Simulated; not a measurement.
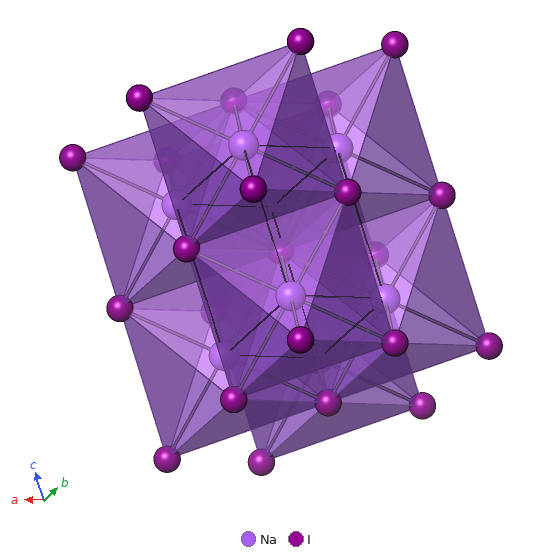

We look at a polyhedral model of the crystal from a general direction. Thin lines show the simulation cell, with boundary atoms drawn in all their periodic places. Some neighbours outside the box are added.

This input was run:
```yaml
crystal:
  lattice:
    - [0.0, 3.2296282834, 3.2296282834]
    - [3.3972459913, 0.0, 3.2296282834]
    - [3.3972459913, 3.2296282834, 0.0]
  atoms:
    - { symbol: Na, position: [0.0, 0.0, 0.0] }
    - { symbol: I, position: [0.5, 0.5, 0.5] }
kpoints:
  mp_grid: { grid: [8, 8, 8] }
  band_path:
    path:
      - [0.0, 0.0, 0.0]
      - [0.5, 0.0, 0.5]
      - [0.625, 0.25, 0.625]
      - [0.375, 0.375, 0.75]
      - [0.5, 0.5, 0.5]
      - [0.5, 0.25, 0.75]
    npoints: 1
hamiltonian:
  xc: r2scan
scf:
  occupations: { method: fixed }
  n_extra_bands: 4
output:
  forces: true
  stress: true
  eigenvalues: true
```
Run as:
```sh
dft run input.yaml --threads 4 --pin off --max-ram 5529MiB --backend cpu --events-out ev --progress --plain --runs-dir out
```

Calculation details: DFT, r2SCAN, plane waves, PAW; an energy cutoff of 500 eV, k-point mesh 8×8×8, no spin polarisation.

### How large a gap does the method give, if there is one?

An insulator at this level, with a gap of 4.27 eV, direct.

### What is the computed pressure?

The computed pressure is -0.7 GPa (stretched: it would shrink). The stress isn't hydrostatic: its largest component is 1.3 GPa in size.

Its origin is a structure as deposited in the Crystallography Open Database. The cell was then strained or its atoms displaced on purpose. It was the input of a calculation with the program.

The r2SCAN single point behind this (2 atoms in its input) took 3.4 s of wall time on 4 threads of Arm Neoverse V1, with a peak memory of 0.6 GiB. The host was shared, and the program was a development build.
